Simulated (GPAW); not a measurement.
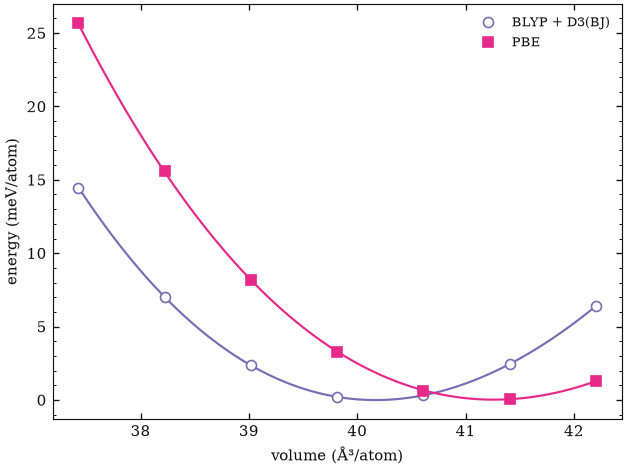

The plot gives the computed energy against volume, with one curve for each functional, for CsSnBr₃ (space group Pm-3m).

Method: PAW DFT in plane waves, on a grid or in atomic orbitals, no spin polarisation; energies at scaled volumes of the given cell, shape and fractions fixed, counted from the fit's minimum, third-order Birch-Murnaghan fit (GPAW 26.7.0). All runs: no spin polarisation.

- k mesh: 4×4×4
- occupations: Fermi–Dirac
- smearing width: 0.05 eV
- potentials: PAW data sets made by gpaw setup for the functional
- wave cutoff: 600 eV

The numbers behind the figure:

BLYP + D3(BJ):
| volume (Å³/atom) | energy (meV/atom) |
| --- | --- |
| 37.43 | 14.47 |
| 38.22 | 7.02 |
| 39.02 | 2.36 |
| 39.81 | 0.21 |
| 40.61 | 0.33 |
| 41.41 | 2.46 |
| 42.20 | 6.40 |

PBE:
| volume (Å³/atom) | energy (meV/atom) |
| --- | --- |
| 37.43 | 25.68 |
| 38.22 | 15.57 |
| 39.02 | 8.17 |
| 39.81 | 3.28 |
| 40.61 | 0.64 |
| 41.41 | 0.04 |
| 42.20 | 1.26 |

Wall times with 5 atoms in the input: BLYP+D3(BJ) equation of state, 3.6 min; PBE equation of state, 4.4 min. They ran on one thread of Arm Neoverse V2. This isn't a like-for-like benchmark. The hosts were shared with other jobs.
